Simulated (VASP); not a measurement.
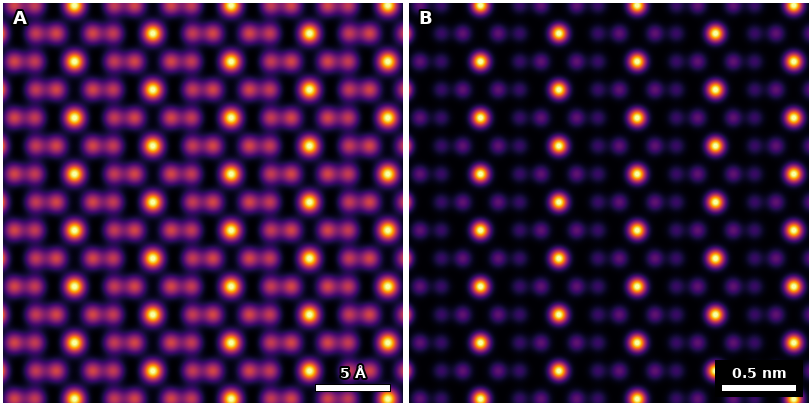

Two simulated images of the same area of HoFe$_{2}$Ge$_{2}$ (I4/mmm, No. 139) along [100], with a probe of 0.98 Å. One is incoherent Z contrast (Z^1.8 per atom), the other the projected potential of neutral atoms blurred by the probe (iDPC-like, thin sample). Brightness is counted from the darkest point of the image. Structure: a cell listed in the Materials Project, as set up for an electronic-structure calculation.

> Which panel is which, and how can one tell?

B is the Z-contrast image and A the potential image. The columns of 1 Fe per repeat reach about 17 % of the brightest peak (1 Ho) in B but about 50 % in A, mainly since the potential grows much more slowly with atomic number.

The PBE single point behind this (5 atoms in its input) took 38 min (wall time) on one MPI rank of Intel Xeon Platinum 8559C (Emerald Rapids). Launch command: `mpirun -np 1 vasp_std > vasp.out`. The host was shared, so the time is rough.
